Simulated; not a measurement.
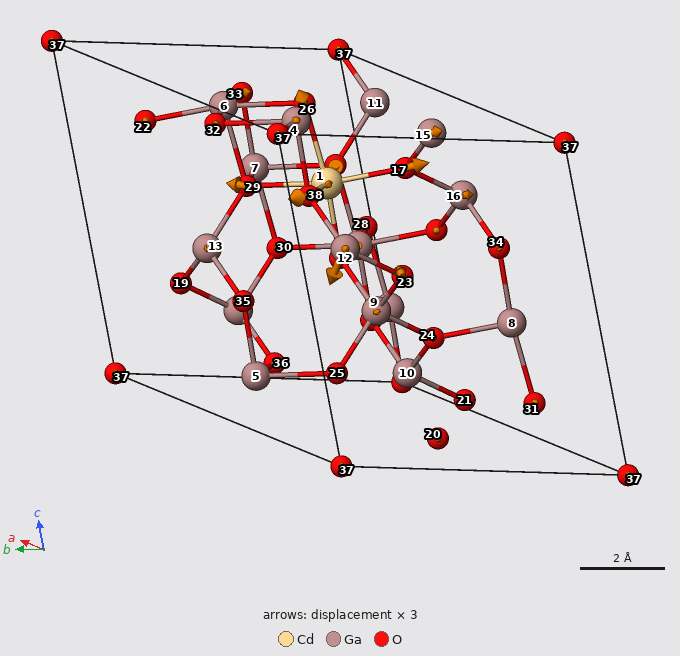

A relaxation of a defect cell of composition CdGa₁₅O₂₄. The starting structure is drawn; orange arrows show the displacements, magnified 3 times.

A ball-and-stick model of the cell of the calculation (origin shifted), seen from a free direction.

These are results of DFT PBEsol, scalar-relativistic, plane waves, PAW, not measurements. (plane-wave cutoff 420 eV; k-point mesh 2 × 2 × 2; occupations gaussian; smearing width 0.02 eV; mesh shifted by (0.5, 0.5, 0.5); collinear spin; atoms relaxed in a fixed cell; force threshold 0.03 eV/Å; at most 40 steps)

Atoms of which element are displaced furthest, and by how much?

Answer. Oxygen: up to 0.27 Å, against 0.11 Å for gallium.

What happened in the run?

Answer. The largest move is that of an O atom, 0.27 Å roughly along [1 0 −2]. Largest moves by element: O 0.27 Å, Ga 0.11 Å, Cd 0.05 Å. The cell doesn't change. Some distances before and after: Cd–O 2.017 → 2.234 Å, Cd–O 1.947 → 2.163 Å, Cd–O 1.943 → 2.118 Å, Cd–O 2.076 → 2.246 Å. Bond angles that change, for instance: Cd–O–Ga 121.6° → 111.0°, O–Ga–O 80.9° → 89.8°, O–Ga–O 80.9° → 89.0°. Over 5 accepted moves (6 points after the start) the energy falls by 1.599 eV per cell of the calculation. The largest force component goes from 3.6 to 0.013 eV/Å. The line search rejected the trial step at point 3 of the run, counted from 0. Cost: 3 min on 8 threads of Arm Neoverse V2, on a shared host, peak memory 3.6 GiB.

Limits of the set-up: the k-point mesh may be coarse for a cell with partly filled bands; the periodic images lie only 7.5 Å apart, so the values are limited by the cell's size.
